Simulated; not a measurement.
```
C
1.0
     2.45585    0.00000    0.00000
    -1.22792    2.12683    0.00000
     0.00000    0.00000   49.14244
C
16
Direct
  0.66667 0.33333 0.15262
  0.33333 0.66667 0.15262
  0.66667 0.33333 0.22443
  0.00000 0.00000 0.22443
  0.33333 0.66667 0.29603
  0.66667 0.33333 0.29603
  0.66667 0.33333 0.46420
  0.33333 0.66667 0.46420
  0.33333 0.66667 0.53580
  0.00000 0.00000 0.53580
  0.66667 0.33333 0.60761
  0.33333 0.66667 0.60761
  0.00000 0.00000 0.67922
  0.33333 0.66667 0.67921
  0.33333 0.66667 0.84738
  0.00000 0.00000 0.84738
```

These are results of DFT r2SCAN, scalar-relativistic, plane waves, PAW, not measurements.

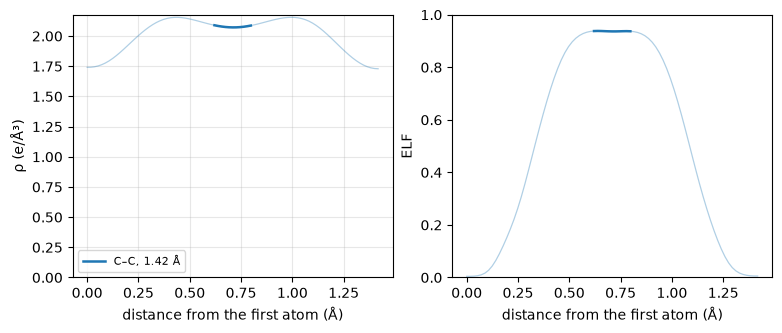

C (slab). Valence charge density (pseudo) and electron localisation function along straight lines between neighbouring atoms. Thin, pale parts lie inside the atomic spheres.

The density is the valence pseudo-density of a PAW calculation; it isn't the true density close to the nuclei.

What can be read from the curves?

Answer. C–C (1.42 Å): ρ is about 2.1 e/Å³ halfway; the ELF peaks at about 0.95 between the atoms.

Cost: the r2SCAN single point behind this (16 atoms in its input) needed 52 s of wall time on 2 threads of Arm Neoverse V1, with a peak memory of 1 GiB. Launch command: `dft run input.yaml --threads 2 --pin off --max-ram 5120MiB --backend cpu --events-out ev --progress --plain --runs-dir out`. The host was shared with other jobs. The program was a development build.
